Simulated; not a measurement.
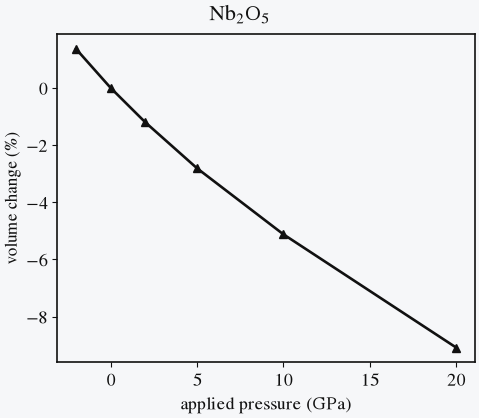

Plotted: volume change against applied pressure for Nb₂O₅, space group C2/m (No. 12).

Starting cell:
```
Nb O
1.0
     6.43410   -1.91020    0.01020
     6.43410    1.91020    0.01020
    -0.05190    0.00000    3.95800
Nb O
2 5
Direct
  0.85340 0.85340 0.93760
  0.14660 0.14660 0.06240
  0.85110 0.85110 0.48670
  0.14890 0.14890 0.51330
  0.00000 0.00000 0.00000
  0.68480 0.68480 0.00380
  0.31520 0.31520 0.99620
```

How it was computed, with an electronic-structure code: volume, enthalpy and cell of a crystal along a series of hydrostatic pressures at zero temperature, keeping its symmetry; changes are against the given cell; the k mesh follows the cell and the gap; plane waves with PAW datasets, Γ-centred k mesh. Level: PBEsol, no spin polarisation.

- wave cutoff: 420 eV
- occupations: Gaussian
- k mesh at zero pressure: 8×8×8
- smearing width at zero pressure: 0.02 eV

From this curve and the settings, what does the calculation give for the band gap, change of a and change of c at the same points?

The band gap stays open and runs from 2.213 eV at applied pressure −2 GPa to 2.179 eV at 20 GPa, with its least value, 2.110 eV, at 10 GPa. The change of a falls from 0.33 % at applied pressure −2 GPa to −3.32 % at 20 GPa. The change of c falls from 0.65 % at applied pressure −2 GPa to −3.10 % at 20 GPa.

| applied pressure (GPa) | band gap (eV) | change of a (%) | change of c (%) |
| --- | --- | --- | --- |
| −2 | 2.213 | 0.33 | 0.65 |
| 0 | 2.175 | 0.00 | 0.00 |
| 2 | 2.147 | −0.31 | −0.55 |
| 5 | 2.120 | −0.77 | −1.23 |
| 10 | 2.110 | −1.56 | −2.05 |
| 20 | 2.179 | −3.32 | −3.10 |

Cost: 6 timed runs behind this (inputs of 7 atoms) needed 42 s to 2.4 min of wall time each (median 57 s), on 2 threads of Intel Xeon 6975P-C (Granite Rapids) or Intel Xeon at 2.7 GHz. For example: PBEsol cell relaxation, 2.4 min. Launch command: `dft run input.yaml --threads 2 --pin off --max-ram 5120MiB --backend cpu --events-out ev --progress --plain --runs-dir out`. The hosts were shared with other jobs. The program was a development build.
